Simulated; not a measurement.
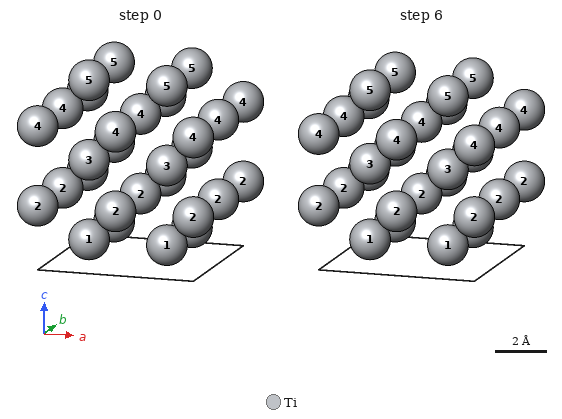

The structure of a slab of composition Ti (cut from the Im-3m phase) before (left) and after (right) a constrained relaxation, at one scale.

Style: spheres-only. Shown: the 2 × 2 repeat of the cell, outlined in the plane, without the vacuum, slightly off an axis.

Case: clean slab, lower half held. The slab is the (1 0 0) face of Ti. 2 atoms are held fixed.

Level of theory: DFT r2SCAN, scalar-relativistic, plane waves, PAW. Set-up: plane-wave cutoff 500 eV; k-point mesh 9 × 9 × 1; occupations gaussian; smearing width 0.1 eV; no spin polarisation; dipole correction; atoms relaxed in a fixed cell; force threshold 0.03 eV/Å; at most 70 steps.

### What changed between the two?

The atom that moves furthest is Ti5 (0.41 Å along the normal (−c)). The cell doesn't change. Some distances before and after: Ti2–Ti4 3.252 → 2.928 Å, Ti3–Ti5 3.252 → 2.998 Å, Ti1–Ti3 3.252 → 3.094 Å, Ti3–Ti4 2.816 → 2.724 Å. The energy falls by 52.6 meV per cell of the calculation in 5 accepted moves (6 points after the start). Largest force component left free by the constraints: 0.53 eV/Å at the start, 0.016 eV/Å at the end. 1 step only repeated the SCF at the same geometry. Cost: 2.1 min on 2 threads of Arm Neoverse V1 (shared host), peak memory 0.89 GiB.
